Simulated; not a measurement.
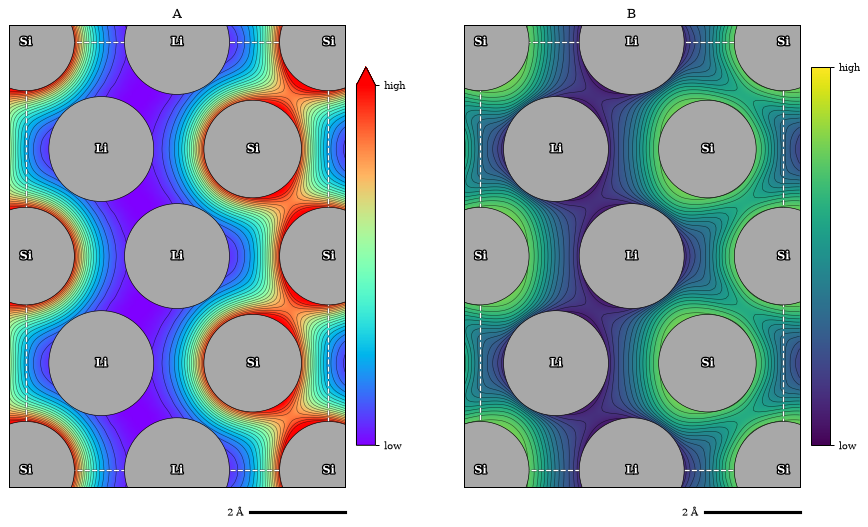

LiSi: 2 fields on the (101) plane of the conventional cell, with unlabelled colour scales. Grey discs cover the atomic cores.

Space group Fd-3m; a structure from a database of computed crystals, not necessarily the ambient phase.

Computed with Kohn-Sham DFT of a periodic cell, BLYP, built-in PAW.

Match the panels to the quantities (electron localisation function and valence pseudo-density).

Panel A: valence pseudo-density. Panel B: electron localisation function. From the grid: Li–Si (2.77 Å): ρ at the midpoint is about 0.16 e/Å³; the ELF peaks at about 0.80 in the valence shell of Si, 1.0 Å from its nucleus, and is about 0.65 at the midpoint.

The BLYP cell relaxation behind this (4 atoms in its input) took 3.3 s of wall time on 2 threads of Arm Neoverse V2, with a peak memory of 0.32 GiB. The host was shared, so the time is rough. The program was a development build.
